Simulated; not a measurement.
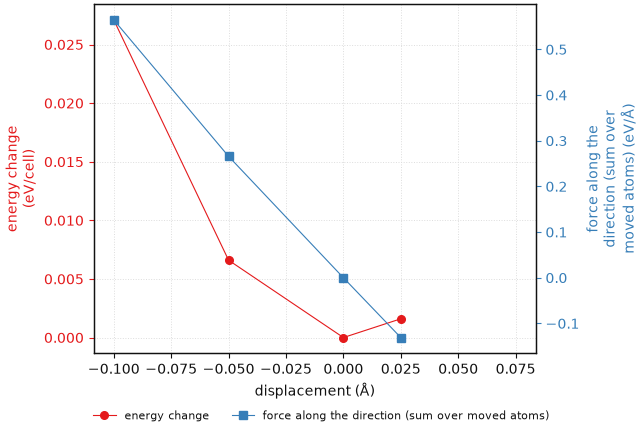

The figure shows the energy change and force along the direction (sum over moved atoms) against displacement for SiNi₂, space group P6_3/mmc (No. 194).

Starting cell:
```
CELL_PARAMETERS angstrom
3.86955 0.00000 0.00000
-1.93477 3.35112 0.00000
0.00000 0.00000 4.92681
ATOMIC_POSITIONS crystal
Si 0.33333 0.66667 0.75000
Si 0.66667 0.33333 0.25000
Ni 0.00000 0.00000 0.00000
Ni 0.00000 0.00000 0.50000
Ni 0.33333 0.66667 0.25000
Ni 0.66667 0.33333 0.75000
```

Method: all atoms of one element of a crystal moved along a line, all else fixed, by plane-wave density functional theory with PAW datasets, free energies less that of the undisturbed cell; scalar-relativistic. Level: r2SCAN, no spin polarisation.

wave cutoff 500 eV; k mesh 12×12×10; occupations Gaussian; smearing width 0.15 eV; k shift (0, 0, 0) (mesh steps); start relaxed; moved element Ni; direction (0, 0, −1) (Cartesian unit vector).

The point at displacement 0.075 Å is left out of the plot. What does the calculation give there?

| displacement (Å) | energy change (eV/cell) | force along the direction (sum over moved atoms) (eV/Å) |
| --- | --- | --- |
| 0.075 | 0.0150 | −0.4092 |

Keep in mind: no spin polarisation, a magnetic state may lie lower.

Timing: 5 of the runs behind this (r2SCAN single point; inputs of 6 atoms) needed 38 to 77 s of wall time each (median 62 s), on one thread of Intel Xeon Platinum 8488C (Sapphire Rapids). Launch command: `dft run input.yaml --threads 1 --pin off --max-ram 2560MiB --backend cpu --events-out ev --progress --plain --runs-dir out`. The hosts were shared, so the times are rough. The program was a development build.
